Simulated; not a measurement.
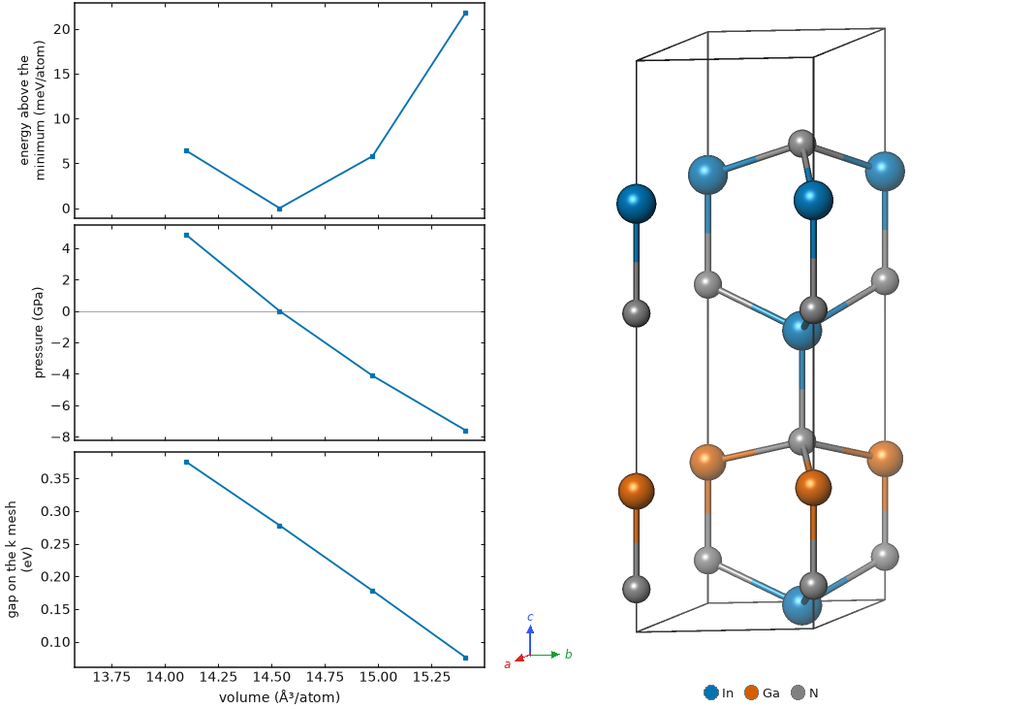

Plotted: energy above the minimum, pressure and gap on the k mesh against volume for In₃GaN₄, space group P3m1 (No. 156). The conventional cell is drawn beside the plot.

Cell as given: a = 3.455 Å, b = 3.455 Å, c = 11.249 Å, α = 90.00°, β = 90.00°, γ = 120.00°; 8 atoms.

Calculation: third-order Birch-Murnaghan fit to density functional energies at scaled volumes of the given relaxed cell, shape and atoms relaxed at each volume (as far as symmetry leaves them free); energies count from the fitted minimum; plane waves with PAW datasets, Γ-centred k mesh. Level: r2SCAN, no spin polarisation.

- wave cutoff: 500 eV
- k mesh: 12×12×4
- occupations: Gaussian
- smearing width: 0.01 eV

The point at volume 13.664 Å³/atom is left out of the plot. What does the calculation give there?

| volume (Å³/atom) | energy above the minimum (meV/atom) | pressure (GPa) | gap on the k mesh (eV) |
| --- | --- | --- | --- |
| 13.664 | 27.1 | 10.55 | 0.466 |

Note: a crossing between the sampled k points may be missed.

Wall-clock times with 8 atoms in the input, where recorded: r2SCAN fixed-volume relaxation (4 runs), 2 to 2.6 min each; r2SCAN cell relaxation, 3.4 min. They ran on 2 threads of Arm Neoverse V2. Each time covers all that its run computed. The hosts were shared with other jobs. The program was a development build.
